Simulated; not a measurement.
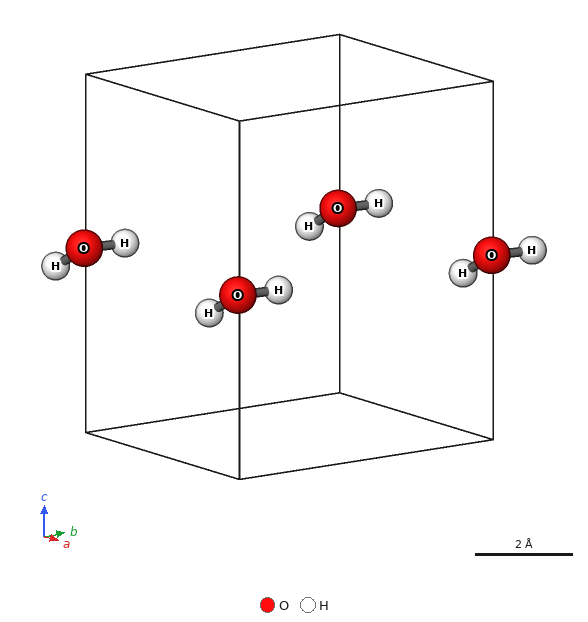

**Figure 1.** The structure (ball-and-stick view of the cell of the calculation, with the vacuum cut short, seen slightly off an axis).

Single-point calculation, with input and output: H2O

- system: H2O (molecule in a box, 3 atoms in the cell)
- method: DFT PBE+D3(BJ), scalar-relativistic, plane waves, PAW, no spin polarisation

The structure derives from an entry of the Crystallography Open Database. It belongs to a series of runs on one base structure; here: the molecular layer at its places in the relaxed adsorbed structure. Figures and captions count atoms from 1; the log counts them from 0 in places.

Input file:
```yaml
crystal:
  lattice:
    - [8.5462928791, 0.0, 0.0]
    - [-4.2731464396, 7.4013067415, 0.0]
    - [0.0, 0.0, 25.3550854959]
  atoms:
    - { symbol: O, position: [0.0144855725, -0.014673667, 0.7139587757] }
    - { symbol: H, position: [-0.1008353276, -0.0578304615, 0.6961393646] }
    - { symbol: H, position: [0.0641743262, 0.1151795127, 0.715789055] }
basis:
  ecutwfc: 420
kpoints:
  mp_grid: { grid: [2, 2, 1] }
hamiltonian:
  xc: pbe
  dispersion: d3bj
scf:
  occupations: { method: gaussian, width: 0.05 }
output:
  forces: true
  eigenvalues: true
  write_density: true
  volumetric_format: npy
efield:
  axis: 3
  dipole_correction: true
  ramp_width: 0.04
```

Run on 4 threads of Arm Neoverse V2, 24 GiB of memory available, shared host.

Launched with:
```bash
dft run input.yaml --threads 4 --pin off --max-ram 10240MiB --backend cpu --events-out ev --progress --plain --runs-dir out
```

Log:
```
Engine: dft, aarch64-unknown-linux-gnu
Pseudopotentials: kind: paw
Pseudopotential: O, paw, valence charge 6, recommended cutoff 420 eV (normal), O.paw
Pseudopotential: H, paw, valence charge 1, recommended cutoff 420 eV (normal), H.paw
Functional definition: PBE
  parameter kappa = 0.804
  parameter beta = 0.06672455060314922
  exchange = pbe_x(kappa = kappa, mu = beta*pi^2/3)
  correlation = pbe_c(beta = beta)
Crystal: 3 atoms, lattice volume = 1603.804 Å³
Basis set: ecut = 420 eV, 31327 PW (Γ), exchange–correlation on 120×120×360 points (8 copies of the dense FFT grid, shifted against one another)
Bands: 8, of which v1, the nominal top of the filled ones, is band 4 counted from 1 (3 counted from 0)
Symmetry: 1 space group operations
Space group: P1 (ITA 1), of the structure as read, at distance tolerance 1.2e-4 Å
k-points: 4
Non-local potential: O, projectors of the file, l = 0: 2, l = 1: 2, l = 2: 1
Non-local potential: H, projectors of the file, l = 0: 2, l = 1: 1
PAW form: soft (Blöchl's): semilocal exchange-correlation on the pseudo side does not see the compensation charge
PAW one-centre angular grid: O, 110 points (default); XC on 64 Gauss nodes
PAW one-centre angular grid: H, 110 points (default); XC on 64 Gauss nodes
Initial density: superposition of atomic densities (neutral atoms: chi_scale 0, normalization atom), corrected by the library's trained network
Initial wavefunctions: pseudopotential atomic-orbital guess
Functional: x = pbe(κ = 0.804, μ = 0.2195149727645171), c = pbe(β = 0.06672455060314922)
SCF iter   1: F=—  HF=-599.234628 eV  |F-HF|=—  |Δ(HF+E_count)|=         —  Δρ=3.06e-4  dr2=2.88e-3  ethr=1.77e-3  p=-0.116 e·Å  D=-1.30e-2 V/Å  ΔV_dip=0.33 eV  dr2_dipole=5.50e-6  V_vac-E_F(+/−)=4.47/4.14 eV  ⟨swp⟩=7.0  Hψ=348  notcnv=0
efield: sawtooth ramp at fractional position 0.1860 (placed from the atoms, in the widest stretch of the axis that holds none; the zero of the levels goes with the place), width 0.0400; the density the first Hamiltonian is built on has a dipole p = -0.116 e·Å; the dipole correction subtracts the counter field D = -1.30e-2 V/Å, which shifts the + side's vacuum level by +0.33 eV against the − side's; the planar-averaged density in the ramp window peaks in size at 2.0e-7 e/Å³
preconditioner: auto → Resta (q_TF=auto, 1.128 Å⁻¹)  ε∞=1.1  [insulator: Δε(μ)=6.057 eV  Ē_g=9.916 eV  σ=0.050 eV  W_gap=1.00  n_scr=38 (ndim 8)  ℏωp=2.3 eV  f_vac=0.932  D(μ)=0.00/eV (n_scr^D=0)  ε∞_Penn≈1.1  vacuum switching on, ρ_ref=7.1e-3 e/Å³]
SCF iter   2: F=—  HF=-599.234935 eV  |F-HF|=—  |Δ(HF+E_count)|=   3.06e-4  Δρ=2.21e-4  dr2=5.30e-4  ethr=3.60e-5  p=-0.120 e·Å  D=-1.36e-2 V/Å  ΔV_dip=0.34 eV  dr2_dipole=3.32e-7  V_vac-E_F(+/−)=4.42/4.08 eV  ⟨swp⟩=2.0  Hψ=85  notcnv=0
SCF iter   3: F=—  HF=-599.235206 eV  |F-HF|=—  |Δ(HF+E_count)|=   2.72e-4  Δρ=6.39e-5  dr2=1.05e-4  ethr=6.62e-6  p=-0.122 e·Å  D=-1.37e-2 V/Å  ΔV_dip=0.35 eV  dr2_dipole=2.58e-7  V_vac-E_F(+/−)=4.43/4.08 eV  ⟨swp⟩=2.0  Hψ=51  notcnv=0
SCF iter   4: F=—  HF=-599.235317 eV  |F-HF|=—  |Δ(HF+E_count)|=   1.11e-4  Δρ=1.98e-5  dr2=1.13e-5  ethr=1.32e-6  p=-0.123 e·Å  D=-1.38e-2 V/Å  ΔV_dip=0.35 eV  dr2_dipole=3.27e-8  V_vac-E_F(+/−)=4.41/4.06 eV  ⟨swp⟩=3.0  Hψ=53  notcnv=0
SCF iter   5: F=—  HF=-599.235395 eV  |F-HF|=—  |Δ(HF+E_count)|=   7.73e-5  Δρ=4.06e-6  dr2=3.16e-7  ethr=1.41e-7  p=-0.123 e·Å  D=-1.39e-2 V/Å  ΔV_dip=0.35 eV  dr2_dipole=8.99e-10  V_vac-E_F(+/−)=4.41/4.05 eV  ⟨swp⟩=3.0  Hψ=57  notcnv=0
SCF iter   6: F=-599.235404 eV  HF=-599.235404 eV  |F-HF|=1.33e-7  |Δ(HF+E_count)|=   9.13e-6  Δρ=4.83e-7  dr2=2.61e-9  ethr=1.25e-9  p=-0.123 e·Å  D=-1.39e-2 V/Å  ΔV_dip=0.35 eV  dr2_dipole=2.91e-13  V_vac-E_F(+/−)=4.41/4.06 eV  ⟨swp⟩=13.8  Hψ=270  notcnv=0
SCF 1 converged in 6 iterations: F = -599.235404 eV  dr2 = 2.61e-9
  greatest PAW one-centre occupation: 0.869 electrons in one spin orbital (limit 2), on the O atom at site 0 (counted from 0), in its partial waves of l = 0
SCF converged after 6 iterations
Free energy (F): -599.235404 eV
Harris-Foulkes:  -599.235404 eV  (|F-HF|=1.33e-7)
Internal energy: -599.235404 eV  (E = F + TS)
E sigma→0 (E₀):  -599.235404 eV
Fermi energy:    -4.143677 eV
Dipole field:    D = -0.013925 V/Å  (p = -0.123423 e·Å, saw-weighted, corrected)
Work function:   Φ+ = 4.4088 eV   Φ− = 4.0558 eV
Levels:          The Fermi level and band energies are counted from a zero that moves with the ramp; work functions are not
--- Per-component energies (eV) ---
  E_band       = -109.330615
  E_kinetic    = 201.984384
  E_local      = -1303.750744  (includes V_loc(G=0)·N_el)
  E_nonlocal   = 51.603398
  E_hartree    = 547.011959
  E_xc         = -90.534926
  E_vxc        = -115.623864  (∫ρ·V_xc dr)
  E_paw        = -159.594494  (= ΣΔE_a)
  E_vpaw       = -37.586153  (= ΣTr[D̂ρ^β])
  E_aug_tail   = -0.000052  (compensation charges beyond the density's cutoff)
  E_efield     = 0.000859  (sawtooth field / dipole correction)
  E_vefield    = 0.018655  (∫n·V_field dr)
  E_ewald      = 154.054243
  E_disp       = -0.010031  (pairwise vdW)
  E_smearing   = -0.000000  (= −TS)
  E_closure    = 0.000000  (closes the sum)
  Σ components = -599.235404   (vs F -599.235404, Δ=0.00e0)
--- Forces (eV/Å), atoms counted from 1 ---
  atom   1  O     -0.16940237     0.00272787    -0.11680723
  atom   2  H      0.15365322     0.05106855     0.09876252
  atom   3  H      0.01574309    -0.05384431     0.01803970
  max |Σ_I F_I| component: 4.79e-5 eV/Å
--- Band table (eV) ---
  k-point 0: bands = ["-25.2093", "-12.9737", "-9.3084", "-7.1736", "-1.1143", "0.0252", "0.2338", "0.6872"]
  k-point 1: bands = ["-25.2094", "-12.9738", "-9.3085", "-7.1736", "-0.8254", "0.1512", "0.6746", "0.7483"]
  k-point 2: bands = ["-25.2094", "-12.9738", "-9.3085", "-7.1737", "-0.8296", "0.1603", "0.6730", "0.7480"]
  k-point 3: bands = ["-25.2093", "-12.9738", "-9.3086", "-7.1737", "-0.8721", "0.3654", "0.6596", "0.7751"]
```

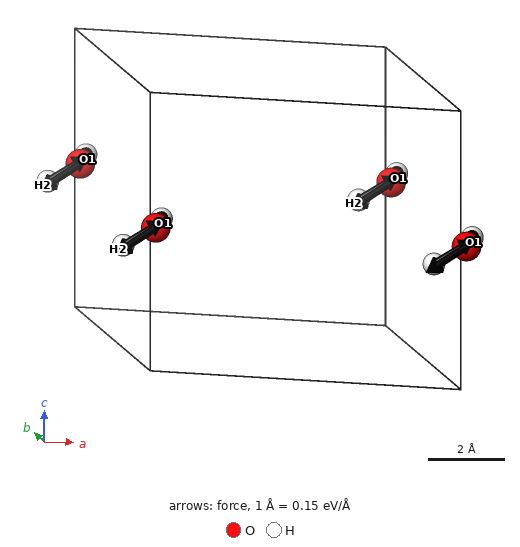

**Figure 2.** Forces on the atoms as black arrows (ball-and-stick view of the cell of the calculation, with the vacuum cut short, seen slightly off an axis; atoms are numbered from 1 in the order of the input). The largest act on O1 (0.21 eV/Å); H2 (0.19 eV/Å). The geometry is not a stationary point of this energy.

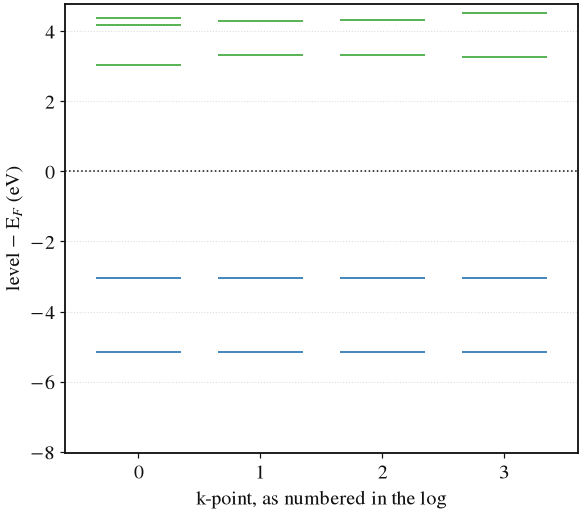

**Figure 3.** Kohn–Sham levels near the Fermi level (dotted) at the few k-points that the log prints; levels within 0.02 eV of each other stand side by side. Among these points the highest filled and lowest empty levels are 6.06 eV apart, which is the gap on the mesh.

Summary:

| quantity | value |
| --- | --- |
| outcome | converged |
| electrons treated | 8 |
| free energy | −599.2354 eV |
| Fermi energy | −4.144 eV |
| gap on the k-point mesh | 6.06 eV |
| largest force (length of the vector) | 0.206 eV/Å |
| wall time | 1.7 s (CPU time 6.4 s) |
| peak memory | 1.1 GiB |
